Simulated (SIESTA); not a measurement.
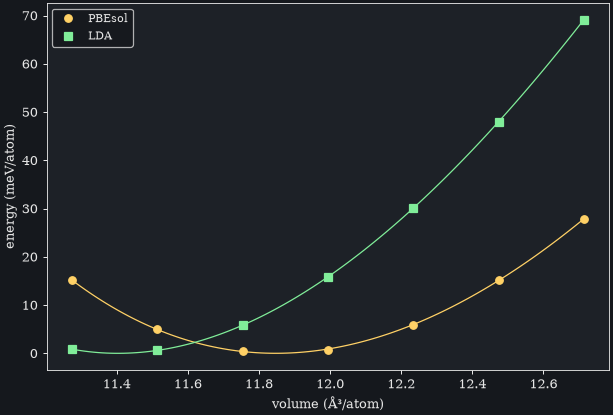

The picture above shows the energy against volume, with one curve for each functional, for Cu (space group Cmcm).

How it was computed, with SIESTA 5.4.2: DFT in numerical atomic orbitals with pseudopotentials, no spin polarisation; energies at scaled volumes of the given cell, shape and fractions fixed, counted from the fit's minimum, third-order Birch-Murnaghan fit. All runs: no spin polarisation.

- k mesh: 11×11×11
- occupations: Fermi–Dirac
- smearing width: 0.05 eV
- potentials: PseudoDojo 0.4 standard, converted to PSML, two zetas on semicore shells

Order the curves by fitted equilibrium volume, smallest first.

Answer. LDA 11.403, PBEsol 11.847 Å³/atom.

Order the curves by fitted bulk modulus, smallest first.

Answer. PBEsol 160.2, LDA 184.1 GPa.

Keep in mind: mulliken charges mean little with such far-reaching orbitals; short basis over semicore shells; the atomic fractions, and in a volume scan the shape, are frozen while scaling, which makes layered, chain and framework solids too stiff.

The computed values:

PBEsol:
```csv
volume (Å³/atom),energy (meV/atom)
11.27,15.16
11.51,4.95
11.75,0.44
11.99,0.78
12.23,5.91
12.47,15.17
12.71,27.79
```

LDA:
```csv
volume (Å³/atom),energy (meV/atom)
11.27,0.86
11.51,0.61
11.75,5.80
11.99,15.87
12.23,30.08
12.47,47.95
12.71,69.14
```

Wall times with 2 atoms in the input: LDA single point (7 runs), 56 to 73 s each; PBEsol single point (7 runs), 80 s to 1.8 min each; LDA equation of state, 7.5 min; PBEsol equation of state, 11 min. They ran on one thread of AMD EPYC 9R45 (Zen 5) or Arm Neoverse V2. The times give a sense of scale, and aren't a controlled comparison. The hosts were shared with other jobs, which can slow a run.
